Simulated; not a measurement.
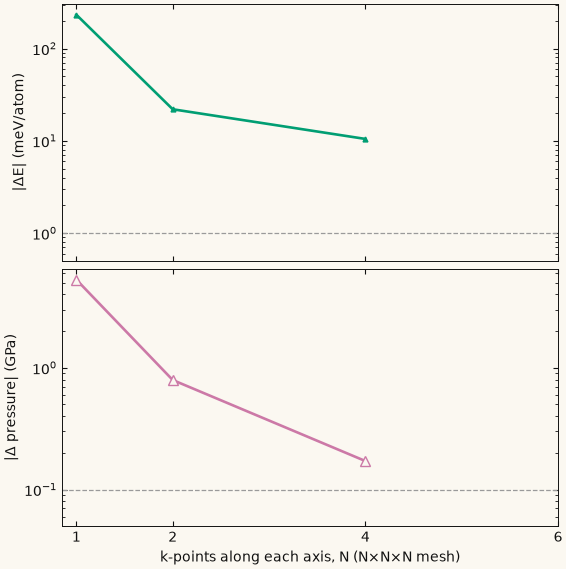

One cell, run at 4 values of the k-point mesh.
- system: TiCo3 (P1, 4 atoms in the cell)
- method: DFT PBE, scalar-relativistic, plane waves, PAW; cutoff 420 eV, Gaussian smearing of 0.1 eV, collinear spins
ΔE is the free energy less its value at the densest setting, 6×6×6.
Dashed lines or grey bands mark the tolerance: 1 meV/atom and 0.1 GPa.
On logarithmic panels, open markers lie below the reference value and filled ones above.
The atoms sit off their equilibrium sites.

> From which setting is the free energy converged to 1 meV/atom?

The free energy at the last setting but one, 4×4×4, is still more than 1 meV/atom from the densest setting's value, so the scan doesn't show it converged. It is off by 230 meV/atom at 1×1×1, 22 meV/atom at 2×2×2 and 10 meV/atom at 4×4×4 (always above it). The system is metallic at this level, and the Fermi surface makes the k-point sum converge slowly and unevenly.

> How does the pressure behave (tolerance 0.1 GPa)?

The pressure at the last setting but one, 4×4×4, is still more than 0.1 GPa from the densest setting's value, so the scan doesn't show it converged. It is off by 5.3 GPa at 1×1×1, 0.79 GPa at 2×2×2 and 0.17 GPa at 4×4×4 (always below it).

Run times: 4 timed runs behind this (PBE single point; inputs of 4 atoms) took 5.8 s to 2.4 min of wall time each, on one thread of Intel Xeon at 2.5 GHz (Skylake/Cascade Lake). Launch command: `dft run input.yaml --threads 1 --pin off --max-ram 2560MiB --backend cpu --events-out ev --progress --plain --runs-dir out`. The hosts were shared, and the program was a development build.
